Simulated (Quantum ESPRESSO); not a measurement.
## Run report: Sb, projected density-of-states run (part 1 of 2)

System: Sb (1 atom in the cell).
Method: Kohn-Sham DFT of a periodic cell, vdW-DF, JTH 2.0 PBE, no spin polarisation (Quantum ESPRESSO 7.5).

The structure derives from an entry of the Crystallography Open Database. The geometry was changed: volume scaled by 0.92.

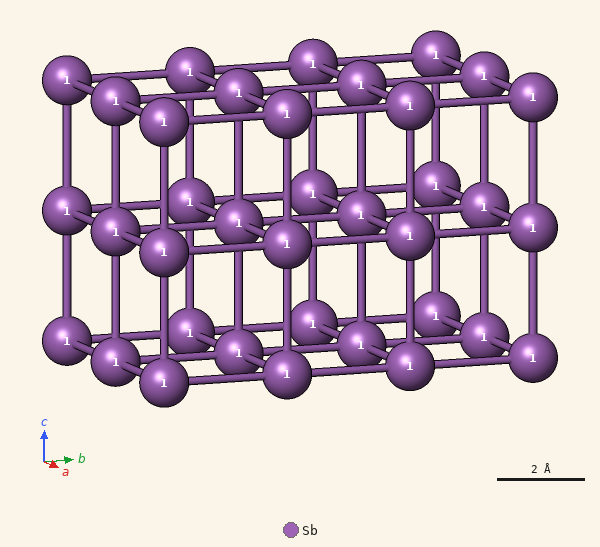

Fig. 1: The structure as given in the input (ball-and-stick view of the cell of the calculation, repeated 2 × 3 × 2, seen slightly off an axis; atoms are numbered from 1 in the order of the input). Near neighbours in the crystal (not all of them lie inside the picture): Sb has 6 Sb at 3.07 Å.

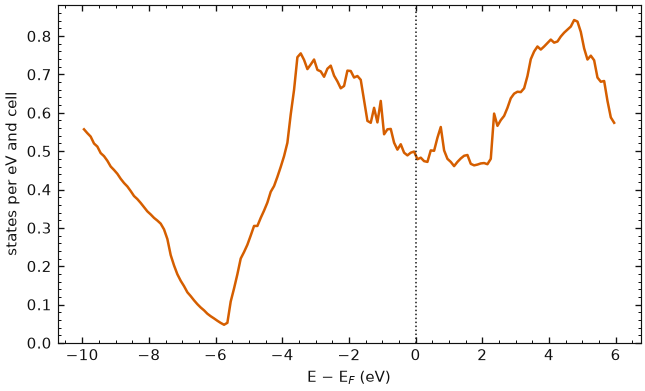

Fig. 2: Density of states from the levels on the mesh of the run, whose fine structure reflects that mesh, with energies from the Fermi level of the run. At the top of the window the curve may fall because the computed bands end.

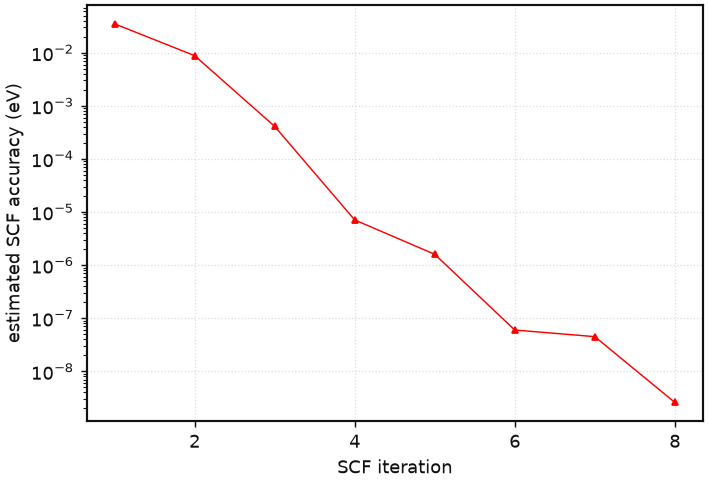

Fig. 3: Convergence of the self-consistent field: estimated SCF accuracy against the iteration. The field takes 8 iterations in all.

The input and output of the run follow.

## Input
```
&CONTROL
  calculation = 'scf'
  prefix = 'pwscf'
  outdir = './tmp'
  pseudo_dir = './pseudo'
  tprnfor = .true.
  tstress = .true.
  disk_io = 'low'
/
&SYSTEM
  ibrav = 0
  nat = 1
  ntyp = 1
  ecutwfc = 36
  ecutrho = 216
  nbnd = 13
  input_dft = 'vdw-df'
  occupations = 'smearing'
  smearing = 'fd'
  degauss = 0.00367493
/
&ELECTRONS
  conv_thr = 2d-10
  electron_maxstep = 120
  mixing_beta = 0.5
/
ATOMIC_SPECIES
Sb   121.7600 Sb.GGA_PBE-JTH.UPF
CELL_PARAMETERS angstrom
   3.0733806909    0.0000000000    0.0000000000
   0.0000000000    3.0733806909    0.0000000000
   0.0000000000    0.0000000000    3.0733806909
ATOMIC_POSITIONS crystal
Sb     0.0000000000    0.0000000000    0.0000000000
K_POINTS automatic
8 8 8 0 0 0
```

## File nscf.in
```
&CONTROL
  calculation = 'nscf'
  prefix = 'pwscf'
  outdir = './tmp'
  pseudo_dir = './pseudo'
  disk_io = 'low'
/
&SYSTEM
  ibrav = 0
  nat = 1
  ntyp = 1
  ecutwfc = 36
  ecutrho = 216
  nbnd = 13
  input_dft = 'vdw-df'
  occupations = 'tetrahedra_opt'
/
&ELECTRONS
  conv_thr = 1d-08
  electron_maxstep = 120
  mixing_beta = 0.5
/
ATOMIC_SPECIES
Sb   121.7600 Sb.GGA_PBE-JTH.UPF
CELL_PARAMETERS angstrom
   3.0733806909    0.0000000000    0.0000000000
   0.0000000000    3.0733806909    0.0000000000
   0.0000000000    0.0000000000    3.0733806909
ATOMIC_POSITIONS crystal
Sb     0.0000000000    0.0000000000    0.0000000000
K_POINTS automatic
12 12 12 0 0 0
```

## File projwfc.in
```
&PROJWFC
  prefix = 'pwscf'
  outdir = './tmp'
  filpdos = 'p'
  Emin = -4
  Emax = 21
  DeltaE = 0.05
/
```

Run as:
```bash
OMP_NUM_THREADS=1 pw.x -in pw.in > pw.out
OMP_NUM_THREADS=1 pw.x -in nscf.in > nscf.out
OMP_NUM_THREADS=1 projwfc.x -in projwfc.in > projwfc.out
```

## Output
```
This program is part of the open-source Quantum ESPRESSO suite
     for quantum simulation of materials; please cite
         "P. Giannozzi et al., J. Phys.:Condens. Matter 21 395502 (2009);
         "P. Giannozzi et al., J. Phys.:Condens. Matter 29 465901 (2017);
         "P. Giannozzi et al., J. Chem. Phys. 152 154105 (2020);
          URL
     in publications or presentations arising from this work. More details at

     file Sb.GGA_PBE-JTH.UPF: wavefunction(s)  0S 0P 4D 0D renormalized

     IMPORTANT: XC functional enforced from input :
     Exchange-correlation= VDW-DF
                           (   1   4   4   0   1   0   0)
     Any further DFT definition will be discarded
     Please, verify this is what you really want

     Message from routine setup:
     using ibrav=0 with symmetry is DISCOURAGED, use correct ibrav instead

     G-vector sticks info
     --------------------
     sticks:   dense  smooth     PW     G-vecs:    dense   smooth      PW
     Sum         577     385    137                10443     5743    1141

     Using Slab Decomposition

     bravais-lattice index     =            0
     lattice parameter (alat)  =       5.8078  a.u.
     unit-cell volume          =     195.9051 (a.u.)^3
     number of atoms/cell      =            1
     number of atomic types    =            1
     number of electrons       =        15.00
     number of Kohn-Sham states=           13
     kinetic-energy cutoff     =      36.0000  Ry
     charge density cutoff     =     216.0000  Ry
     scf convergence threshold =      2.0E-10
     mixing beta               =       0.5000
     number of iterations used =            8  plain     mixing
     Exchange-correlation= VDW-DF
                           (   1   4   4   0   1   0   0)

     celldm(1)=   5.807848  celldm(2)=   0.000000  celldm(3)=   0.000000
     celldm(4)=   0.000000  celldm(5)=   0.000000  celldm(6)=   0.000000

     crystal axes: (cart. coord. in units of alat)
               a(1) = (   1.000000   0.000000   0.000000 )
               a(2) = (   0.000000   1.000000   0.000000 )
               a(3) = (   0.000000   0.000000   1.000000 )

     reciprocal axes: (cart. coord. in units 2 pi/alat)
               b(1) = (  1.000000  0.000000  0.000000 )
               b(2) = (  0.000000  1.000000  0.000000 )
               b(3) = (  0.000000  0.000000  1.000000 )

     PseudoPot. # 1 for Sb read from file:
     Sb.GGA_PBE-JTH.UPF
     Pseudo is Projector augmented-wave + core cor, Zval = 15.0
     Generated using ATOMPAW code
     Shape of augmentation charge: BESSEL
     Using radial grid of 1092 points,  6 beta functions with:
                l(1) =   0
                l(2) =   0
                l(3) =   1
                l(4) =   1
                l(5) =   2
                l(6) =   2
     Q(r) pseudized with 0 coefficients

     atomic species   valence    mass     pseudopotential
     Sb               15.00   121.76000     Sb( 1.00)

     48 Sym. Ops., with inversion, found

   Cartesian axes

     site n.     atom                  positions (alat units)
         1        Sb     tau(   1) = (   0.0000000   0.0000000   0.0000000  )

     number of k points=    35  Fermi-Dirac smearing, width (Ry)=  0.0037
                       cart. coord. in units 2pi/alat
        k(    1) = (   0.0000000   0.0000000   0.0000000), wk =   0.0039062
        k(    2) = (   0.0000000   0.0000000   0.1250000), wk =   0.0234375
        k(    3) = (   0.0000000   0.0000000   0.2500000), wk =   0.0234375
        k(    4) = (   0.0000000   0.0000000   0.3750000), wk =   0.0234375
        k(    5) = (   0.0000000   0.0000000  -0.5000000), wk =   0.0117188
        k(    6) = (   0.0000000   0.1250000   0.1250000), wk =   0.0468750
        k(    7) = (   0.0000000   0.1250000   0.2500000), wk =   0.0937500
        k(    8) = (   0.0000000   0.1250000   0.3750000), wk =   0.0937500
        k(    9) = (   0.0000000   0.1250000  -0.5000000), wk =   0.0468750
        k(   10) = (   0.0000000   0.2500000   0.2500000), wk =   0.0468750
        k(   11) = (   0.0000000   0.2500000   0.3750000), wk =   0.0937500
        k(   12) = (   0.0000000   0.2500000  -0.5000000), wk =   0.0468750
        k(   13) = (   0.0000000   0.3750000   0.3750000), wk =   0.0468750
        k(   14) = (   0.0000000   0.3750000  -0.5000000), wk =   0.0468750
        k(   15) = (   0.0000000  -0.5000000  -0.5000000), wk =   0.0117188
        k(   16) = (   0.1250000   0.1250000   0.1250000), wk =   0.0312500
        k(   17) = (   0.1250000   0.1250000   0.2500000), wk =   0.0937500
        k(   18) = (   0.1250000   0.1250000   0.3750000), wk =   0.0937500
        k(   19) = (   0.1250000   0.1250000  -0.5000000), wk =   0.0468750
        k(   20) = (   0.1250000   0.2500000   0.2500000), wk =   0.0937500
        k(   21) = (   0.1250000   0.2500000   0.3750000), wk =   0.1875000
        k(   22) = (   0.1250000   0.2500000  -0.5000000), wk =   0.0937500
        k(   23) = (   0.1250000   0.3750000   0.3750000), wk =   0.0937500
        k(   24) = (   0.1250000   0.3750000  -0.5000000), wk =   0.0937500
        k(   25) = (   0.1250000  -0.5000000  -0.5000000), wk =   0.0234375
        k(   26) = (   0.2500000   0.2500000   0.2500000), wk =   0.0312500
        k(   27) = (   0.2500000   0.2500000   0.3750000), wk =   0.0937500
        k(   28) = (   0.2500000   0.2500000  -0.5000000), wk =   0.0468750
        k(   29) = (   0.2500000   0.3750000   0.3750000), wk =   0.0937500
        k(   30) = (   0.2500000   0.3750000  -0.5000000), wk =   0.0937500
        k(   31) = (   0.2500000  -0.5000000  -0.5000000), wk =   0.0234375
        k(   32) = (   0.3750000   0.3750000   0.3750000), wk =   0.0312500
        k(   33) = (   0.3750000   0.3750000  -0.5000000), wk =   0.0468750
        k(   34) = (   0.3750000  -0.5000000  -0.5000000), wk =   0.0234375
        k(   35) = (  -0.5000000  -0.5000000  -0.5000000), wk =   0.0039062

     Dense  grid:    10443 G-vectors     FFT dimensions: (  27,  27,  27)

     Smooth grid:     5743 G-vectors     FFT dimensions: (  24,  24,  24)

     Initial potential from superposition of free atoms

     starting charge      14.9994, renormalised to      15.0000

     %%%%%%%%%%%%%%%%%%%%%%%%%%%%%%%%%%%%%%%%%%%%%%%%%%%%%%%%%%%%%%%%%%%%%%%%
     %                                                                      %
     % You are using vdW-DF, which was implemented by the Thonhauser group. %
     % Please cite the following two papers that made this development      %
     % possible and the two reviews that describe the various versions:     %
     %                                                                      %
     %   T. Thonhauser et al., PRL 115, 136402 (2015).                      %
     %   T. Thonhauser et al., PRB 76, 125112 (2007).                       %
     %   K. Berland et al., Rep. Prog. Phys. 78, 066501 (2015).             %
     %   D.C. Langreth et al., J. Phys.: Condens. Matter 21, 084203 (2009). %
     %                                                                      %
     % If you are calculating stress with vdW-DF, please also cite:         %
     %                                                                      %
     %   R. Sabatini et al., J. Phys.: Condens. Matter 24, 424209 (2012).   %
     %                                                                      %
     %%%%%%%%%%%%%%%%%%%%%%%%%%%%%%%%%%%%%%%%%%%%%%%%%%%%%%%%%%%%%%%%%%%%%%%%

     %%%%%%%%%%%%%%%%%%%%%%%%%%%%%%%%%%%%%%%%%%%%%%%%%%%%%%%%%%%%%%%%%%%%%%%%
     %                                                                      %
     %  vdW-DF NEWS:                                                        %
     %                                                                      %
     %  * vdW-DF3 is now available. DOI: 10.1021/acs.jctc.0c00471           %
     %    use with input_dft = 'vdW-DF3-opt1' or 'vdW-DF3-opt2'             %
     %                                                                      %
     %  * Unscreened and range-separated hybrid vdW-DF-cx functionals       %
     %    DOI: 10.1063/1.4986522 and 10.1088/1361-648X/ac2ad2               %
     %    use with input_dft = 'vdW-DF-cx0'    and 'vdW-DF-ahcx'            %
     %  * Unscreened and range-separated hybrid vdW-DF2-b86r functionals    %
     %    DOI: 10.1063/1.4986522 and DOI: 10.1103/PhysRevX.12.041003        %
     %    use with input_dft = 'vdW-DF2-br0' and 'vdW-DF2-ahbr'             %
     %                                                                      %
     %%%%%%%%%%%%%%%%%%%%%%%%%%%%%%%%%%%%%%%%%%%%%%%%%%%%%%%%%%%%%%%%%%%%%%%%

     Starting wfcs are   18 randomized atomic wfcs

     Self-consistent Calculation

     iteration #  1     ecut=    36.00 Ry     beta= 0.50
     Davidson diagonalization with overlap
     ethr =  1.00E-02,  avg # of iterations =  6.4

     Threshold (ethr) on eigenvalues was too large:
     Diagonalizing with lowered threshold

     Davidson diagonalization with overlap
     c_bands:  1 eigenvalues not converged
     ethr =  1.62E-05,  avg # of iterations =  7.8

     total energy              =    -480.36346493 Ry
     estimated scf accuracy    <       0.00256250 Ry

     iteration #  2     ecut=    36.00 Ry     beta= 0.50
     Davidson diagonalization with overlap
     ethr =  1.71E-05,  avg # of iterations =  1.4

     total energy              =    -480.36395786 Ry
     estimated scf accuracy    <       0.00064829 Ry

     iteration #  3     ecut=    36.00 Ry     beta= 0.50
     Davidson diagonalization with overlap
     ethr =  4.32E-06,  avg # of iterations =  2.2

     total energy              =    -480.36401788 Ry
     estimated scf accuracy    <       0.00003028 Ry

     iteration #  4     ecut=    36.00 Ry     beta= 0.50
     Davidson diagonalization with overlap
     ethr =  2.02E-07,  avg # of iterations =  2.2

     total energy              =    -480.36402614 Ry
     estimated scf accuracy    <       0.00000052 Ry

     iteration #  5     ecut=    36.00 Ry     beta= 0.50
     Davidson diagonalization with overlap
     ethr =  3.44E-09,  avg # of iterations =  4.1

     total energy              =    -480.36402685 Ry
     estimated scf accuracy    <       0.00000012 Ry

     iteration #  6     ecut=    36.00 Ry     beta= 0.50
     Davidson diagonalization with overlap
     ethr =  8.32E-10,  avg # of iterations =  1.9

     total energy              =    -480.36402687 Ry
     estimated scf accuracy    <          4.4E-09 Ry

     iteration #  7     ecut=    36.00 Ry     beta= 0.50
     Davidson diagonalization with overlap
     ethr =  2.94E-11,  avg # of iterations =  2.9

     total energy              =    -480.36402687 Ry
     estimated scf accuracy    <          3.3E-09 Ry

     iteration #  8     ecut=    36.00 Ry     beta= 0.50
     Davidson diagonalization with overlap
     ethr =  2.20E-11,  avg # of iterations =  2.0

     End of self-consistent calculation

          k = 0.0000 0.0000 0.0000 (   739 PWs)   bands (ev):

   -18.6078 -18.6078 -18.4136 -18.4136 -18.4136  -1.9007  13.9841  13.9841
    13.9841  17.9787  17.9787  19.5173  30.2813

          k = 0.0000 0.0000 0.1250 (   731 PWs)   bands (ev):
```

Time and hardware: the Quantum ESPRESSO run behind this took 3.3 min (wall time) on one thread of Arm Neoverse V1. The host was shared with other jobs.
